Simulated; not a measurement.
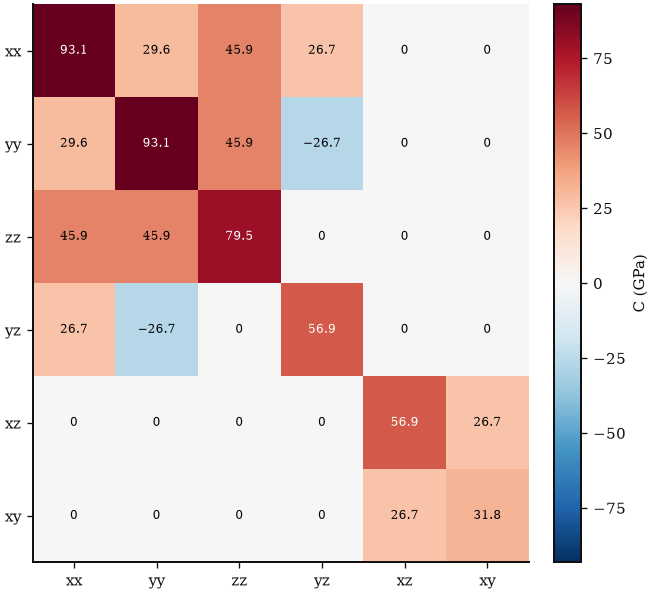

Figure. Stiffness matrix in Voigt order for GeSb₄Te₄, space group P-3m1 (No. 164).

All six eigenvalues of the matrix are positive (the least is 14.8 GPa), so the crystal is mechanically stable as far as clamped-ion constants can tell (a necessary condition). Over all directions E runs from 41 to 154 GPa, a ratio of 3.7, a strong anisotropy. E is 50 GPa along x, 50 GPa along y and 45 GPa along z, and 114 GPa along the body diagonal x + y + z. The Hill averages are K = 56 GPa and G = 30 GPa with the ions clamped, Poisson's ratio 0.27; K/G = 1.85.

Computed with an electronic-structure code: elastic stress-strain coefficients at zero temperature from small strains of the given cell, Voigt order xx yy zz yz xz xy, Cartesian axes of the cell vectors; plane waves with PAW datasets, Γ-centred k mesh. Level: PBEsol, no spin polarisation.

- wave cutoff: 420 eV
- k mesh: 12×12×2
- occupations: Fermi–Dirac
- smearing width: 0.15 eV
- ions: clamped
- strain amplitude: 0.005

The given structure:
```yaml
crystal:
  lattice:
    - [4.26655, 0.00000, 0.00000]
    - [-2.13328, 3.69494, 0.00000]
    - [0.00000, 0.00000, 16.97953]
  atoms:
    - { symbol: Ge, position: [0.00000, 0.00000, 0.00000] }
    - { symbol: Sb, position: [0.33333, 0.66667, 0.54590] }
    - { symbol: Sb, position: [0.66667, 0.33333, 0.45410] }
    - { symbol: Sb, position: [0.66667, 0.33333, 0.78721] }
    - { symbol: Sb, position: [0.33333, 0.66667, 0.21279] }
    - { symbol: Te, position: [0.33333, 0.66667, 0.90311] }
    - { symbol: Te, position: [0.66667, 0.33333, 0.09689] }
    - { symbol: Te, position: [0.00000, 0.00000, 0.68615] }
    - { symbol: Te, position: [0.00000, 0.00000, 0.31385] }
```

Note: metal sensitive to the k mesh.

Run time: the PBEsol elastic-constant run behind this (9 atoms in its input) took 3.1 min of wall time on 4 threads of Intel Xeon Platinum 8375C (Ice Lake), with a peak memory of 2.1 GiB. Launch command: `dft run input.yaml --threads 4 --pin off --max-ram 12288MiB --backend cpu --events-out ev --progress --plain --runs-dir out`. The host was shared with other jobs. The program was a development build.
